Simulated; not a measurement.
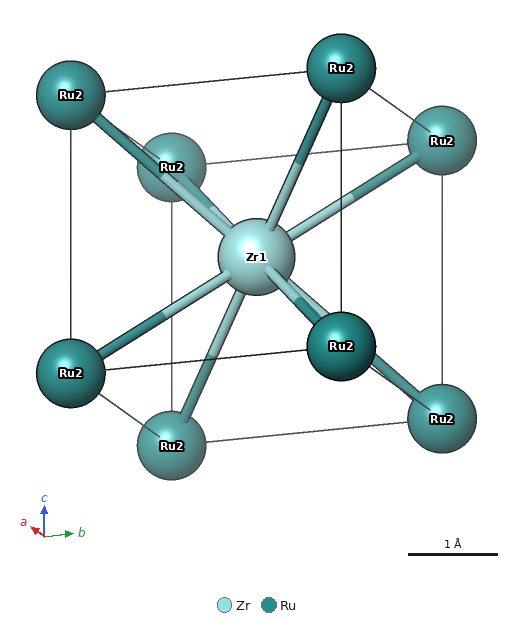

**Figure 1.** The structure (ball-and-stick view of the cell of the calculation, seen at an oblique angle; atoms are numbered from 1 in the order of the input).

# Two runs on ZrRu

System: ZrRu (Pm-3m, 2 atoms in the cell).
Method of run 1: DFT LDA, scalar-relativistic, plane waves, PAW, no spin polarisation.

The structure derives from an entry of the Crystallography Open Database. Text and figures count atoms from 1; the logs count them from 0 in places.

## Input, run 1
```yaml
crystal:
  lattice:
    - [3.25, 0.0, 0.0]
    - [0.0, 3.25, 0.0]
    - [0.0, 0.0, 3.25]
  atoms:
    - { symbol: Zr, position: [0.5, 0.5, 0.5] }
    - { symbol: Ru, position: [0.0, 0.0, 0.0] }
basis:
  ecutwfc: 420
kpoints:
  mp_grid: { grid: [14, 14, 14] }
hamiltonian:
  xc: lda
scf:
  occupations: { method: gaussian, width: 0.15 }
output:
  forces: true
  stress: true
  eigenvalues: true
```

Hardware: 1 thread of an x86-64 CPU, shared host.

## Output, shortened to warnings, some set-up lines, iterations and results (run 1)
```
Basis set: ecut = 420 eV, 691 PW (Γ)
Symmetry: 48 space group operations
k-points: 120 of 2744
Initial density: superposition of atomic densities (neutral atoms: chi_scale 0, normalization atom), corrected by the library's trained network
[...]
SCF iter   1: F=—  HF=-9837.014675 eV  |F-HF|=—  |Δ(HF+E_count)|=         —  Δρ=6.49e-3  dr2=8.50e-3  ethr=1.77e-3  ⟨swp⟩=4.9  Hψ=8806  notcnv=0
SCF iter   2: F=—  HF=-9837.014710 eV  |F-HF|=—  |Δ(HF+E_count)|=   3.54e-5  Δρ=3.69e-3  dr2=3.19e-3  ethr=3.03e-5  ⟨swp⟩=1.9  Hψ=3279  notcnv=0
SCF iter   3: F=—  HF=-9837.014457 eV  |F-HF|=—  |Δ(HF+E_count)|=   2.53e-4  Δρ=4.13e-4  dr2=4.59e-5  ethr=1.14e-5  ⟨swp⟩=2.0  Hψ=2745  notcnv=0
SCF iter   4: F=—  HF=-9837.014451 eV  |F-HF|=—  |Δ(HF+E_count)|=   6.67e-6  Δρ=1.26e-4  dr2=4.10e-6  ethr=1.64e-7  ⟨swp⟩=2.0  Hψ=3839  notcnv=0
SCF iter   5: F=—  HF=-9837.014450 eV  |F-HF|=—  |Δ(HF+E_count)|=   3.96e-7  Δρ=4.93e-5  dr2=7.06e-7  ethr=1.46e-8  ⟨swp⟩=2.0  Hψ=2999  notcnv=0
SCF iter   6: F=-9837.014450 eV  HF=-9837.014450 eV  |F-HF|=2.10e-8  |Δ(HF+E_count)|=   1.40e-7  Δρ=9.66e-6  dr2=2.60e-8  ethr=3.57e-10  ⟨swp⟩=2.8  Hψ=8235  notcnv=0
SCF 1 converged in 6 iterations: F = -9837.014450 eV  dr2 = 2.60e-8
SCF converged after 6 iterations
Free energy (F): -9837.014450 eV
Harris-Foulkes:  -9837.014450 eV  (|F-HF|=2.10e-8)
Internal energy: -9837.006828 eV  (E = F + TS)
E sigma→0 (E₀):  -9837.010639 eV
Entropy (-TS):   -0.007622 eV (-3.811 meV/atom)
Fermi energy:    18.663904 eV
--- Per-component energies (eV) ---
  E_band       = -168.440054
  E_kinetic    = 851.205336
  E_local      = -2054.613908  (includes V_loc(G=0)·N_el)
  E_nonlocal   = 432.738048
  E_hartree    = 671.224320
  E_xc         = -351.050845
  E_vxc        = -430.849680  (∫ρ·V_xc dr)
  E_paw        = -6191.035178  (= ΣΔE_a)
  E_vpaw       = -309.360252  (= ΣTr[D̂ρ^β])
  E_aug_tail   = -0.000211  (compensation charges beyond the density's cutoff)
  E_ewald      = -3196.416476
  E_core_change = 0.942086  (= ΣΔE_core)
  E_smearing   = -0.007622  (= −TS)
  E_closure    = 0.000000  (closes the sum)
  Σ components = -9837.014450   (vs F -9837.014450, Δ=0.00e0)
--- Forces (eV/Å), atoms counted from 1 ---
  atom   1  Zr     0.00000000     0.00000000     0.00000000
  atom   2  Ru    -0.00000000     0.00000000    -0.00000000
  max |Σ_I F_I| component: 4.34e-30 eV/Å
--- Stress (GPa, compression-positive) ---
       -7.472770       0.000000       0.000000
       -0.000000      -7.472770       0.000000
        0.000000      -0.000000      -7.472770
  P = ⅓ Tr σ = -7.4728 GPa (-74.728 kbar)
```

For run 2 the input was changed thus:
```diff
-  mp_grid: { grid: [14, 14, 14] }
+  mp_grid: { grid: [16, 16, 16] }
```

Predict how the results change.

The free energy of run 2 is 0.17 meV per atom lower, which measures how much it depends on this numerical setting. The number of SCF iterations is the same. The irreducible k-points go from 120 to 165.

## Output, shortened to warnings, some set-up lines, iterations and results (run 2)
```
Basis set: ecut = 420 eV, 691 PW (Γ)
Symmetry: 48 space group operations
k-points: 165 of 4096
Initial density: superposition of atomic densities (neutral atoms: chi_scale 0, normalization atom), corrected by the library's trained network
[...]
SCF iter   1: F=—  HF=-9837.014925 eV  |F-HF|=—  |Δ(HF+E_count)|=         —  Δρ=6.43e-3  dr2=7.95e-3  ethr=1.77e-3  ⟨swp⟩=4.8  Hψ=12067  notcnv=0
SCF iter   2: F=—  HF=-9837.015024 eV  |F-HF|=—  |Δ(HF+E_count)|=   9.87e-5  Δρ=3.65e-3  dr2=2.96e-3  ethr=2.84e-5  ⟨swp⟩=1.9  Hψ=4714  notcnv=0
SCF iter   3: F=—  HF=-9837.014797 eV  |F-HF|=—  |Δ(HF+E_count)|=   2.27e-4  Δρ=3.99e-4  dr2=4.19e-5  ethr=1.06e-5  ⟨swp⟩=2.0  Hψ=3829  notcnv=0
SCF iter   4: F=—  HF=-9837.014790 eV  |F-HF|=—  |Δ(HF+E_count)|=   6.30e-6  Δρ=1.19e-4  dr2=3.70e-6  ethr=1.50e-7  ⟨swp⟩=2.0  Hψ=5291  notcnv=0
SCF iter   5: F=—  HF=-9837.014790 eV  |F-HF|=—  |Δ(HF+E_count)|=   3.87e-7  Δρ=4.73e-5  dr2=6.57e-7  ethr=1.32e-8  ⟨swp⟩=2.0  Hψ=4332  notcnv=0
SCF iter   6: F=-9837.014790 eV  HF=-9837.014790 eV  |F-HF|=1.99e-8  |Δ(HF+E_count)|=   1.37e-7  Δρ=9.19e-6  dr2=2.45e-8  ethr=3.57e-10  ⟨swp⟩=3.0  Hψ=11101  notcnv=0
SCF 1 converged in 6 iterations: F = -9837.014790 eV  dr2 = 2.45e-8
SCF converged after 6 iterations
Free energy (F): -9837.014790 eV
Harris-Foulkes:  -9837.014790 eV  (|F-HF|=1.99e-8)
Internal energy: -9837.008278 eV  (E = F + TS)
E sigma→0 (E₀):  -9837.011534 eV
Entropy (-TS):   -0.006512 eV (-3.256 meV/atom)
Fermi energy:    18.668178 eV
--- Per-component energies (eV) ---
  E_band       = -168.419616
  E_kinetic    = 851.212066
  E_local      = -2054.650174  (includes V_loc(G=0)·N_el)
  E_nonlocal   = 432.746091
  E_hartree    = 671.247882
  E_xc         = -351.051133
  E_vxc        = -430.850170  (∫ρ·V_xc dr)
  E_paw        = -6191.038409  (= ΣΔE_a)
  E_vpaw       = -309.365296  (= ΣTr[D̂ρ^β])
  E_aug_tail   = -0.000211  (compensation charges beyond the density's cutoff)
  E_ewald      = -3196.416476
  E_core_change = 0.942086  (= ΣΔE_core)
  E_smearing   = -0.006512  (= −TS)
  E_closure    = -0.000000  (closes the sum)
  Σ components = -9837.014790   (vs F -9837.014790, Δ=0.00e0)
--- Forces (eV/Å), atoms counted from 1 ---
  atom   1  Zr     0.00000000    -0.00000000    -0.00000000
  atom   2  Ru    -0.00000000     0.00000000     0.00000000
  max |Σ_I F_I| component: 1.17e-29 eV/Å
--- Stress (GPa, compression-positive) ---
       -7.494108       0.000000       0.000000
        0.000000      -7.494108       0.000000
        0.000000       0.000000      -7.494108
  P = ⅓ Tr σ = -7.4941 GPa (-74.941 kbar)
```

## The two runs side by side

| quantity | run 1 | run 2 |
| --- | --- | --- |
| outcome | converged | converged |
| free energy per atom (eV) | −4918.5072 | −4918.5074 |
| energy per atom, smearing taken to zero (eV) | −4918.5053 | −4918.5058 |
| gap on the mesh (eV) | 0.00 | 0.00 |
| pressure (GPa) | −7.47 | −7.49 |
| largest force (eV/Å) | 0.000 | 0.000 |
| SCF iterations | 6 | 6 |
| irreducible k-points | 120 | 165 |
| plane waves at Γ | 691 | 691 |
| wall time (shared host) | 2.1 s | 2.9 s |

For both runs: The cell is under a tension of 7.5 GPa at this level, so it is not at its volume of zero pressure.
